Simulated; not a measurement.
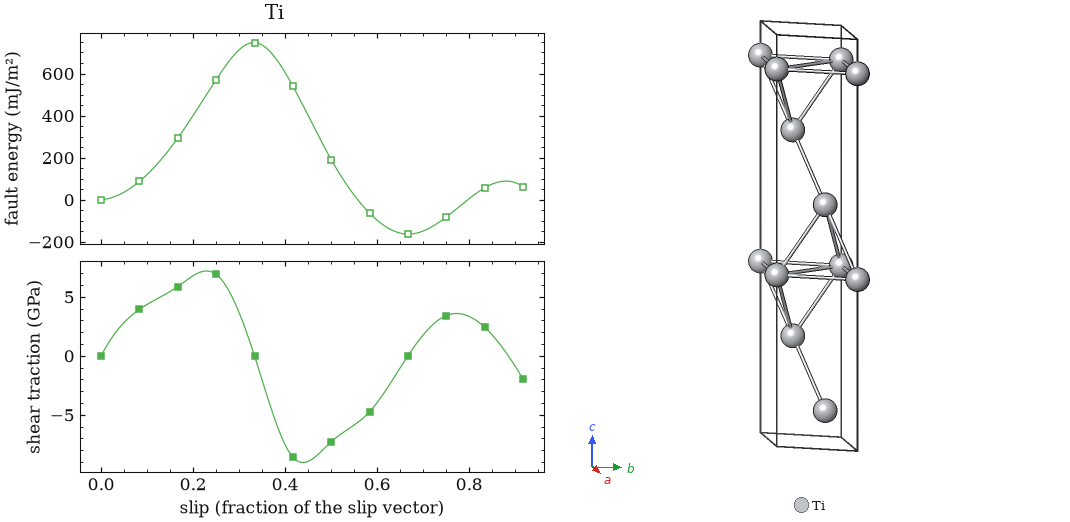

The plot gives the computed fault energy and shear traction against slip for Ti, space group Fm-3m (No. 225). The cell is drawn beside the plot.

Starting cell:
```
CELL_PARAMETERS angstrom
2.03000 -2.03000 0.00000
2.03000 0.00000 -2.03000
8.12000 8.12000 8.12000
ATOMIC_POSITIONS crystal
Ti 0.66667 0.66667 0.08332
Ti 0.00000 0.00000 0.91665
Ti 0.33333 0.33333 0.24998
Ti 0.66667 0.66667 0.58332
Ti 0.00000 0.00000 0.41665
Ti 0.33333 0.33333 0.74998
```

Method: rigid slide of a crystal across a plane by tilting cell vector c, one fault a cell, unrelaxed, by plane-wave density functional theory with PAW datasets, free energies less that of the undisturbed cell; scalar-relativistic. Level: PBEsol, no spin polarisation.

- wave cutoff: 420 eV
- k mesh: 19×19×4
- occupations: Gaussian
- smearing width: 0.15 eV
- k shift: (0, 0, 0) (mesh steps)
- start: as given
- height of the cut: 0 (fraction of cell vector c)
- slip vector: (1, 1) (multiples of cell vectors a and b)

How high is the barrier to slip, and is there a metastable fault?

The highest fault energy among the points, a lower bound to the barrier to rigid slip along this vector, is 747 mJ/m² at slip 0.333; at slip 0.667 the energy lies below that of the undisturbed crystal (−163 mJ/m²), which is therefore not the lowest state along this slip.

Read off the course of the shear traction.

It goes from 0.00 GPa at slip 0.0000 to −1.94 GPa at 0.9167, not monotonically, with a high of 6.90 GPa at 0.2500 and a low of −8.59 GPa at 0.4167.

Note: reference crystal is not relaxed.

Time and hardware: 12 of the runs behind this (PBEsol single point; inputs of 6 atoms) needed 27 to 66 s of wall time each (median 54 s), on 2 threads of Intel Xeon Platinum 8259CL (Skylake/Cascade Lake). Launch command: `dft run input.yaml --threads 2 --pin off --max-ram 5120MiB --backend cpu --events-out ev --progress --plain --runs-dir out`. The hosts were shared with other jobs. The program was a development build.
